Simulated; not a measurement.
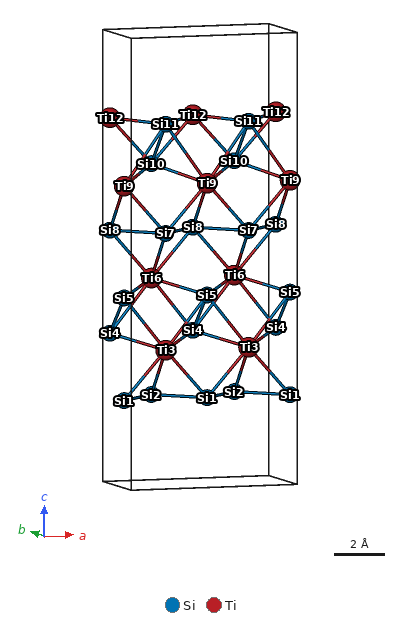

*The structure as given in the input (ball-and-stick view of the 2 × 1 repeat of the cell, with the vacuum cut short, seen slightly off an axis; atoms are numbered from 1 in the order of the input).*

Single-point calculation, with input and output: TiSi₂

TiSi₂ (slab, 12 atoms in the cell), computed with DFT, PBEsol, plane waves, PAW, no spin polarisation.

The structure derives from a Materials Project entry. Figures and captions count atoms from 1; the log counts them from 0 in places.

## Log
```
Engine: dft, x86_64-unknown-linux-gnu
Pseudopotentials: kind: paw
Pseudopotential: Si, paw, valence charge 4, recommended cutoff 420 eV (normal), Si.paw
Pseudopotential: Ti, paw, valence charge 12, recommended cutoff 420 eV (normal), Ti.paw
Functional definition: PBEsol
  exchange = pbesol_x
  correlation = pbesol_c
Crystal: 12 atoms, lattice volume = 354.936 Å³
Basis set: ecut = 420 eV, 6907 PW (Γ), exchange–correlation on 48×48×384 points (8 copies of the dense FFT grid, shifted against one another)
Bands: 52, of which v1, the nominal top of the filled ones, is band 40 counted from 1 (39 counted from 0)
Symmetry: 4 space group operations
Space group: Pmm2 (ITA 25), of the structure as read, at distance tolerance 7.1e-5 Å
k-points: 16 of 36
Non-local potential: Si, projectors of the file, l = 0: 2, l = 1: 2, l = 2: 2
Non-local potential: Ti, projectors of the file, l = 0: 3, l = 1: 2, l = 2: 3, l = 3: 1
PAW form: soft (Blöchl's): semilocal exchange-correlation on the pseudo side does not see the compensation charge
PAW frozen core: Si, regenerated for the run's functional, and the local potential with it (the file was generated under x = pbe(κ = 0.804, μ = 0.2195149727645171), c = pbe(β = 0.06672455060314922))
PAW frozen core: Ti, regenerated for the run's functional, and the local potential with it (the file was generated under x = pbe(κ = 0.804, μ = 0.2195149727645171), c = pbe(β = 0.06672455060314922))
PAW one-centre angular grid: Si, 110 points (default); XC on 64 Gauss nodes
PAW one-centre angular grid: Ti, 590 points (default); XC on 64 Gauss nodes
Initial density: superposition of atomic densities (neutral atoms: chi_scale 0, normalization atom), corrected by the library's trained network
Initial wavefunctions: pseudopotential atomic-orbital guess
Functional: x = pbesol(κ = 0.804, μ = 0.12345679012345678), c = pbesol(β = 0.046)
SCF iter   1: F=—  HF=-14872.212942 eV  |F-HF|=—  |Δ(HF+E_count)|=         —  Δρ=7.10e-3  dr2=3.74e0  ethr=1.77e-3  p=0.071 e·Å  D=3.62e-2 V/Å  ΔV_dip=-1.03 eV  dr2_dipole=1.67e0  V_vac-E_F(+/−)=3.80/4.82 eV  ⟨swp⟩=9.4  Hψ=4399  notcnv=0
efield: sawtooth ramp at fractional position 0.9775 (placed from the atoms, in the widest stretch of the axis that holds none; the zero of the levels goes with the place), width 0.0400; the density the first Hamiltonian is built on has a dipole p = 0.071 e·Å; the dipole correction subtracts the counter field D = 3.62e-2 V/Å, which shifts the + side's vacuum level by -1.03 eV against the − side's; the planar-averaged density in the ramp window peaks in size at 1.4e-5 e/Å³
SCF iter   2: F=—  HF=-15012.141333 eV  |F-HF|=—  |Δ(HF+E_count)|=    1.40e2  Δρ=2.28e-1  dr2=7.85e3  ethr=1.77e-3  p=-1.210 e·Å  D=-6.17e-1 V/Å  ΔV_dip=17.50 eV  dr2_dipole=4.66e3  V_vac-E_F(+/−)=17.26/-0.25 eV  ⟨swp⟩=19.2  Hψ=8007  notcnv=0  defer=92  κ⁻¹=1.0e0(r=1)
SCF iter   3: F=—  HF=-14878.185745 eV  |F-HF|=—  |Δ(HF+E_count)|=    1.34e2  Δρ=6.38e-2  dr2=2.18e2  ethr=1.77e-3  p=0.057 e·Å  D=2.93e-2 V/Å  ΔV_dip=-0.83 eV  dr2_dipole=1.91e0  V_vac-E_F(+/−)=5.78/6.61 eV  ⟨swp⟩=11.7  Hψ=5582  notcnv=0  defer=66  κ⁻¹=5.0e-3(r=2)
SCF iter   4: F=—  HF=-14872.402585 eV  |F-HF|=—  |Δ(HF+E_count)|=    5.78e0  Δρ=1.58e-2  dr2=1.25e1  ethr=1.77e-3  p=0.048 e·Å  D=2.44e-2 V/Å  ΔV_dip=-0.69 eV  dr2_dipole=8.84e0  V_vac-E_F(+/−)=4.16/4.85 eV  ⟨swp⟩=9.6  Hψ=2808  notcnv=0  defer=63  κ⁻¹=7.3e-5(r=3)
SCF iter   5: F=—  HF=-14872.192002 eV  |F-HF|=—  |Δ(HF+E_count)|=   2.11e-1  Δρ=6.35e-3  dr2=1.03e0  ethr=1.77e-3  p=0.099 e·Å  D=5.05e-2 V/Å  ΔV_dip=-1.43 eV  dr2_dipole=3.34e-1  V_vac-E_F(+/−)=3.83/5.26 eV  ⟨swp⟩=5.4  Hψ=1517  notcnv=0  defer=66  κ⁻¹=4.7e-6(r=4)
SCF iter   6: F=—  HF=-14872.159595 eV  |F-HF|=—  |Δ(HF+E_count)|=   3.24e-2  Δρ=2.42e-3  dr2=1.66e-1  ethr=1.29e-3  p=0.086 e·Å  D=4.38e-2 V/Å  ΔV_dip=-1.24 eV  dr2_dipole=1.09e-1  V_vac-E_F(+/−)=3.89/5.13 eV  ⟨swp⟩=3.8  Hψ=1092  notcnv=0  defer=58  κ⁻¹=1.6e-7(r=5)
SCF iter   7: F=—  HF=-14872.161595 eV  |F-HF|=—  |Δ(HF+E_count)|=   2.00e-3  Δρ=1.33e-3  dr2=3.29e-2  ethr=2.07e-4  p=0.093 e·Å  D=4.73e-2 V/Å  ΔV_dip=-1.34 eV  dr2_dipole=8.98e-3  V_vac-E_F(+/−)=3.81/5.15 eV  ⟨swp⟩=3.1  Hψ=1175  notcnv=0  defer=55  κ⁻¹=1.6e-7(r=6)
SCF iter   8: F=—  HF=-14872.161898 eV  |F-HF|=—  |Δ(HF+E_count)|=   3.04e-4  Δρ=1.05e-3  dr2=1.31e-2  ethr=4.12e-5  p=0.092 e·Å  D=4.69e-2 V/Å  ΔV_dip=-1.33 eV  dr2_dipole=4.94e-4  V_vac-E_F(+/−)=3.77/5.10 eV  ⟨swp⟩=2.1  Hψ=1026  notcnv=0  defer=55  κ⁻¹=1.5e-7(r=7)
SCF iter   9: F=—  HF=-14872.161077 eV  |F-HF|=—  |Δ(HF+E_count)|=   8.21e-4  Δρ=5.34e-4  dr2=5.77e-3  ethr=1.63e-5  p=0.098 e·Å  D=4.99e-2 V/Å  ΔV_dip=-1.42 eV  dr2_dipole=3.01e-3  V_vac-E_F(+/−)=3.74/5.16 eV  ⟨swp⟩=1.9  Hψ=969  notcnv=0  defer=53  κ⁻¹=3.8e-8(r=8)
SCF iter  10: F=—  HF=-14872.160933 eV  |F-HF|=—  |Δ(HF+E_count)|=   1.45e-4  Δρ=4.21e-4  dr2=9.11e-3  ethr=7.22e-6  p=0.098 e·Å  D=5.00e-2 V/Å  ΔV_dip=-1.42 eV  dr2_dipole=6.15e-3  V_vac-E_F(+/−)=3.74/5.16 eV  ⟨swp⟩=2.0  Hψ=922  notcnv=0  defer=53  κ⁻¹=2.0e-8(r=8)
SCF iter  11: F=—  HF=-14872.160818 eV  |F-HF|=—  |Δ(HF+E_count)|=   1.14e-4  Δρ=9.59e-5  dr2=1.87e-4  ethr=7.22e-6  p=0.096 e·Å  D=4.91e-2 V/Å  ΔV_dip=-1.39 eV  dr2_dipole=5.35e-5  V_vac-E_F(+/−)=3.76/5.15 eV  ⟨swp⟩=1.0  Hψ=779  notcnv=0  defer=53  κ⁻¹=2.2e-7(r=8)
SCF iter  12: F=—  HF=-14872.160862 eV  |F-HF|=—  |Δ(HF+E_count)|=   4.41e-5  Δρ=9.45e-5  dr2=1.61e-4  ethr=2.33e-7  p=0.097 e·Å  D=4.93e-2 V/Å  ΔV_dip=-1.40 eV  dr2_dipole=3.19e-5  V_vac-E_F(+/−)=3.75/5.15 eV  ⟨swp⟩=2.8  Hψ=1153  notcnv=0  defer=53  κ⁻¹=3.3e-6(r=8)
SCF iter  13: F=—  HF=-14872.160865 eV  |F-HF|=—  |Δ(HF+E_count)|=   2.09e-6  Δρ=8.52e-5  dr2=3.34e-4  ethr=2.01e-7  p=0.097 e·Å  D=4.94e-2 V/Å  ΔV_dip=-1.40 eV  dr2_dipole=2.29e-5  V_vac-E_F(+/−)=3.76/5.16 eV  ⟨swp⟩=2.0  Hψ=945  notcnv=0  defer=53  κ⁻¹=7.6e-5(r=8)
SCF iter  14: F=—  HF=-14872.160850 eV  |F-HF|=—  |Δ(HF+E_count)|=   1.49e-5  Δρ=5.01e-5  dr2=3.05e-5  ethr=2.01e-7  p=0.097 e·Å  D=4.93e-2 V/Å  ΔV_dip=-1.40 eV  dr2_dipole=1.27e-5  V_vac-E_F(+/−)=3.75/5.15 eV  ⟨swp⟩=1.6  Hψ=809  notcnv=0  defer=53  κ⁻¹=3.2e-6(r=8)
SCF iter  15: F=—  HF=-14872.160986 eV  |F-HF|=—  |Δ(HF+E_count)|=   1.37e-4  Δρ=1.30e-5  dr2=5.34e-6  ethr=3.81e-8  p=0.097 e·Å  D=4.93e-2 V/Å  ΔV_dip=-1.40 eV  dr2_dipole=2.30e-6  V_vac-E_F(+/−)=3.75/5.16 eV  ⟨swp⟩=2.1  Hψ=992  notcnv=0  defer=53  κ⁻¹=1.3e-5(r=8)
SCF iter  16: F=—  HF=-14872.160987 eV  |F-HF|=—  |Δ(HF+E_count)|=   3.85e-7  Δρ=9.11e-6  dr2=9.82e-7  ethr=6.68e-9  p=0.097 e·Å  D=4.94e-2 V/Å  ΔV_dip=-1.40 eV  dr2_dipole=1.75e-8  V_vac-E_F(+/−)=3.75/5.16 eV  ⟨swp⟩=2.1  Hψ=1094  notcnv=0  defer=53  κ⁻¹=1.1e-5(r=8)
SCF iter  17: F=—  HF=-14872.160987 eV  |F-HF|=—  |Δ(HF+E_count)|=   4.62e-8  Δρ=4.14e-6  dr2=1.38e-7  ethr=1.23e-9  p=0.097 e·Å  D=4.94e-2 V/Å  ΔV_dip=-1.40 eV  dr2_dipole=2.00e-8  V_vac-E_F(+/−)=3.75/5.16 eV  ⟨swp⟩=2.1  Hψ=1033  notcnv=0  defer=53  κ⁻¹=1.7e-6(r=8)
SCF iter  18: F=-14872.160986 eV  HF=-14872.160986 eV  |F-HF|=6.82e-8  |Δ(HF+E_count)|=   1.19e-8  Δρ=2.12e-6  dr2=5.84e-8  ethr=1.25e-10  p=0.097 e·Å  D=4.94e-2 V/Å  ΔV_dip=-1.40 eV  dr2_dipole=2.14e-8  V_vac-E_F(+/−)=3.75/5.16 eV  ⟨swp⟩=28.4  Hψ=6563  notcnv=0
SCF 1 converged in 18 iterations: F = -14872.160986 eV  dr2 = 5.84e-8
  greatest PAW one-centre occupation: 0.999 electrons in one spin orbital (limit 2), on the Ti atom at site 2 (counted from 0), in its partial waves of l = 0
```

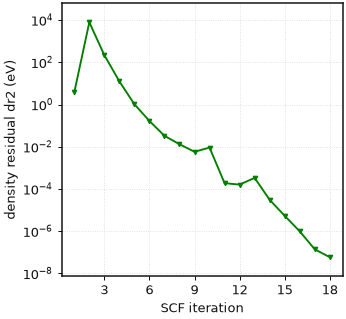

*Convergence of the self-consistent field: density residual dr2 against the SCF iteration.*

The residual falls unevenly and jumps up by a factor of two or more 2 times on the way down.

```
SCF converged after 18 iterations
Stability not checked: this state was not tested for a lower state beside it, because the mixer in use, unlike msr1, does not test its closes by its own steps (another_mixer; see scf.mixing.algorithm and scf.lower_state_search)
Free energy (F): -14872.160986 eV
Harris-Foulkes:  -14872.160986 eV  (|F-HF|=6.82e-8)
Internal energy: -14872.116655 eV  (E = F + TS)
E sigma→0 (E₀):  -14872.138821 eV
Entropy (-TS):   -0.044332 eV (-3.694 meV/atom)
Fermi energy:    3.740639 eV
Dipole field:    D = 0.049208 V/Å  (p = 0.096522 e·Å, saw-weighted, corrected)
Work function:   Φ+ = 3.7568 eV   Φ− = 5.1534 eV
Levels:          The Fermi level and band energies are counted from a zero that moves with the ramp; work functions are not
--- Per-component energies (eV) ---
  E_band       = -1151.938056
  E_kinetic    = 1435.220165
  E_local      = -67513.152703  (includes V_loc(G=0)·N_el)
  E_nonlocal   = 244.775618
  E_hartree    = 33132.096091
  E_xc         = -836.872216
  E_vxc        = -877.196492  (∫ρ·V_xc dr)
  E_paw        = -8082.639204  (= ΣΔE_a)
  E_vpaw       = -704.228293  (= ΣTr[D̂ρ^β])
  E_aug_tail   = 0.000531  (compensation charges beyond the density's cutoff)
  E_efield     = 0.002375  (sawtooth field / dipole correction)
  E_vefield    = -1.533137  (∫n·V_field dr)
  E_ewald      = 26747.642665
  E_core_change = 0.810023  (= ΣΔE_core)
  E_smearing   = -0.044332  (= −TS)
  E_closure    = -0.000000  (closes the sum)
  Σ components = -14872.160986   (vs F -14872.160986, Δ=0.00e0)
--- Forces (eV/Å), atoms counted from 1 ---
  atom   1  Si    -0.00000000     0.00000000    -0.36979345
  atom   2  Si    -0.00000000     0.00000000    -0.24031860
  atom   3  Ti     0.00000000     0.00000000     0.94384881
  atom   4  Si    -0.00000000     0.00000000    -0.45946033
  atom   5  Si     0.00000000     0.00000000     0.07498977
  atom   6  Ti     0.00000000     0.00000000     0.02573922
  atom   7  Si     0.00000000     0.00000000     0.02659897
  atom   8  Si     0.00000000     0.00000000     0.02184027
  atom   9  Ti     0.00000000     0.00000000     0.01189303
  atom  10  Si     0.00000000     0.00000000     0.01142133
  atom  11  Si     0.00000000     0.00000000     0.00160300
  atom  12  Ti    -0.00000000     0.00000000    -0.04827278
  max |Σ_I F_I| component: 8.92e-5 eV/Å
--- Band table (eV; the first three rows and the last of 16) ---
  k-point 0: bands = ["-52.6804", "-52.6543", "-52.5923", "-52.5810", "-29.2596", "-29.1006", "-29.0859", "-29.0740", "-29.0654", "-29.0086", "-29.0064", "-29.0017", "-28.9995", "-28.9989", "-28.9603", "-28.9422", "-8.9791", "-8.3324", "-7.4038", "-6.9248", "-4.1211", "-3.0773", "-0.7159", "0.5949", "0.8055", "0.8507", "1.0302", "1.0502", "1.3588", "1.6008", "1.6487", "1.6852", "2.0404", "2.0659", "2.0849", "2.2151", "2.3204", "2.7705", "3.7428", "4.2923", "4.3330", "4.6724", "4.7559", "4.7717", "4.8333", "4.9199", "5.1401", "5.3744", "5.5875", "5.8771", "5.9354", "6.1247"]
  k-point 1: bands = ["-52.6793", "-52.6531", "-52.5914", "-52.5802", "-29.2585", "-29.1091", "-29.0925", "-29.0792", "-29.0722", "-29.0314", "-29.0163", "-29.0051", "-28.9997", "-28.9974", "-28.9545", "-28.9413", "-8.6520", "-8.0115", "-7.0882", "-6.6310", "-3.8516", "-2.8832", "-1.4852", "-1.0421", "-0.4752", "-0.3259", "0.2516", "1.0832", "1.2381", "1.5647", "1.7998", "1.8523", "2.0370", "2.1894", "2.2098", "2.6292", "2.9356", "3.4450", "3.4841", "3.6936", "4.0442", "4.4754", "4.7026", "4.8782", "5.0391", "5.1433", "5.1513", "5.2537", "5.7284", "5.9201", "6.1896", "6.2828"]
  k-point 2: bands = ["-52.6769", "-52.6509", "-52.5897", "-52.5787", "-29.2585", "-29.1436", "-29.1016", "-29.0937", "-29.0733", "-29.0687", "-29.0330", "-29.0048", "-29.0025", "-28.9957", "-28.9494", "-28.9395", "-7.6931", "-7.0688", "-6.1704", "-5.7641", "-4.2287", "-3.6058", "-3.0377", "-2.7122", "-2.1033", "-1.1620", "0.4008", "0.5019", "1.2929", "1.6203", "1.7430", "1.7519", "2.0146", "2.2380", "2.2504", "2.3700", "2.7184", "3.2995", "3.5385", "4.2672", "4.2735", "4.5180", "4.7208", "4.7764", "5.1305", "5.1517", "5.3380", "5.4056", "5.6302", "5.8648", "5.9056", "6.5971"]
  k-point 15: bands = ["-52.6715", "-52.6454", "-52.5845", "-52.5737", "-29.2507", "-29.1483", "-29.1406", "-29.0924", "-29.0892", "-29.0891", "-29.0750", "-29.0669", "-29.0193", "-29.0082", "-29.0069", "-28.9407", "-4.8423", "-4.7789", "-4.3260", "-4.1026", "-3.6594", "-3.6432", "-2.9363", "-2.9352", "-2.3796", "-2.2403", "-1.8121", "-1.7506", "0.0491", "0.0960", "0.1178", "0.4175", "0.8133", "0.9172", "0.9210", "0.9914", "1.6408", "1.6436", "3.0996", "3.1516", "3.4512", "3.5972", "5.3771", "5.6801", "5.7199", "5.7712", "5.7933", "5.8379", "5.9481", "5.9515", "6.6546", "6.7113"]
```

This output came from the following input.

## The input
```yaml
crystal:
  lattice:
    - [3.5170495999, 0.0, 0.0]
    - [0.0, 3.5556151813, 0.0]
    - [0.0, 0.0, 28.3828910987]
  atoms:
    - { symbol: Si, position: [0.0, 0.25, 0.2994761869] }
    - { symbol: Si, position: [0.5, 0.75, 0.2997397358] }
    - { symbol: Ti, position: [0.5, 0.25, 0.3689841543] }
    - { symbol: Si, position: [0.0, 0.75, 0.3889698838] }
    - { symbol: Si, position: [0.0, 0.25, 0.4453920613] }
    - { symbol: Ti, position: [0.5, 0.75, 0.4653777908] }
    - { symbol: Si, position: [0.5, 0.25, 0.5350884236] }
    - { symbol: Si, position: [0.0, 0.75, 0.535601664] }
    - { symbol: Ti, position: [0.0, 0.25, 0.6043826455] }
    - { symbol: Si, position: [0.5, 0.75, 0.6281471283] }
    - { symbol: Si, position: [0.5, 0.25, 0.6903720786] }
    - { symbol: Ti, position: [0.0, 0.75, 0.6955687136] }
basis:
  ecutwfc: 420
kpoints:
  mp_grid: { grid: [6, 6, 1] }
hamiltonian:
  xc: pbesol
scf:
  occupations: { method: gaussian, width: 0.1 }
  mixing: { preconditioner: none }
output:
  forces: true
  eigenvalues: true
efield:
  axis: 3
  dipole_correction: true
  ramp_width: 0.04
```

Run as:
```bash
dft run input.yaml --threads 1 --pin off --max-ram 2560MiB --backend cpu --events-out ev --progress --plain --runs-dir out
```

## Results in brief

```json
{"quantity": "outcome", "value": "converged"}
{"quantity": "electrons treated", "value": "80"}
{"quantity": "free energy", "value": "−14872.1610 eV"}
{"quantity": "Fermi energy", "value": "3.741 eV"}
{"quantity": "gap on the k-point mesh", "value": "none (metallic)"}
{"quantity": "largest force (length of the vector)", "value": "0.944 eV/Å"}
{"quantity": "hardware", "value": "1 thread of Intel Xeon (Sapphire Rapids), 32 GiB of memory available, shared host"}
{"quantity": "wall time", "value": "41 s"}
{"quantity": "peak memory", "value": "0.6 GiB"}
```

## Remarks

Settings noted for this run: kpoints.mp_grid.grid set to [6, 6, 1] (from [8, 8, 1]); scf.mixing.preconditioner set to none. These settings are looser than, or depart from, a standard set-up, so the numbers are not reference values for this system.
